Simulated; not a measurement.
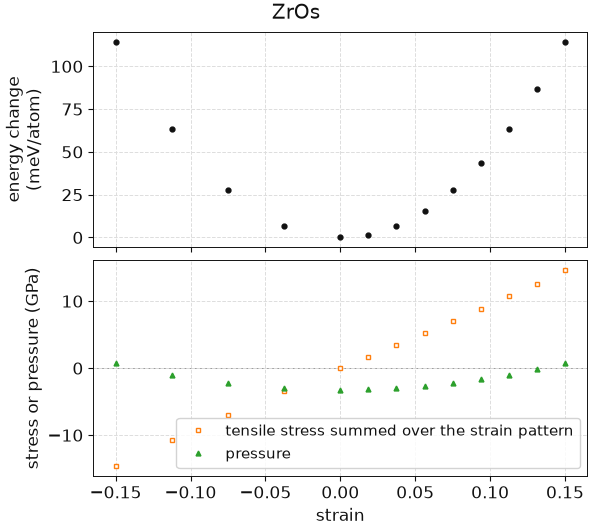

The figure shows the energy change, tensile stress summed over the strain pattern and pressure against strain for ZrOs, space group Pm-3m (No. 221).

The given structure:
```yaml
crystal:
  lattice:
    - [3.26300, 0.00000, 0.00000]
    - [0.00000, 3.26300, 0.00000]
    - [0.00000, 0.00000, 3.26300]
  atoms:
    - { symbol: Zr, position: [0.50000, 0.50000, 0.50000] }
    - { symbol: Os, position: [0.00000, 0.00000, 0.00000] }
```

Computed with an electronic-structure code: homogeneous strain of a crystal along one Voigt pattern with engineering shear, fractional coordinates fixed, by plane-wave density functional theory with PAW datasets, free energies less that of the undisturbed cell, pressure positive in compression; scalar-relativistic. Level: PBEsol, no spin polarisation.

wave cutoff 420 eV; k mesh 14×14×14; occupations Gaussian; smearing width 0.15 eV; k shift (0, 0, 0) (mesh steps); start as given; strain pattern (0, 0, 0, 0, 0, 1) (xx yy zz yz xz xy with engineering shear).

The points at strain −0.1125, −0.0375, 0.075 and 0.15 follow from computed ones by symmetry.

Is the starting structure at a minimum along this coordinate?

Answer. Yes: the energy rises on both sides of the starting structure, which is therefore a minimum along this path.

What does the tensile stress summed over the strain pattern do across the range?

Answer. It rises from −14.6 GPa at strain −0.1500 to 14.6 GPa at 0.1500, and changes sign near 0.000.

How does the pressure vary with strain?

Answer. It goes from 0.808 GPa at strain −0.1500 to 0.808 GPa at 0.1500, not monotonically, with a low of −3.208 GPa at 0.0000, and changes sign near −0.133 and 0.134.

Which elastic constant follows from the slope of the stress, and how large is it?

Answer. The slope of stress against strain at the start, which at zero pressure is the clamped-ion constant C66, is 91.6 GPa.

Note: reference crystal is not relaxed.

Time and hardware: 9 of the runs behind this (PBEsol single point; inputs of 2 atoms) took 5.6 to 20 s of wall time each (median 14 s), on one thread of Arm Neoverse V1. Launch command: `dft run input.yaml --threads 1 --pin off --max-ram 2560MiB --backend cpu --events-out ev --progress --plain --runs-dir out`. The hosts were shared, and the program was a development build.
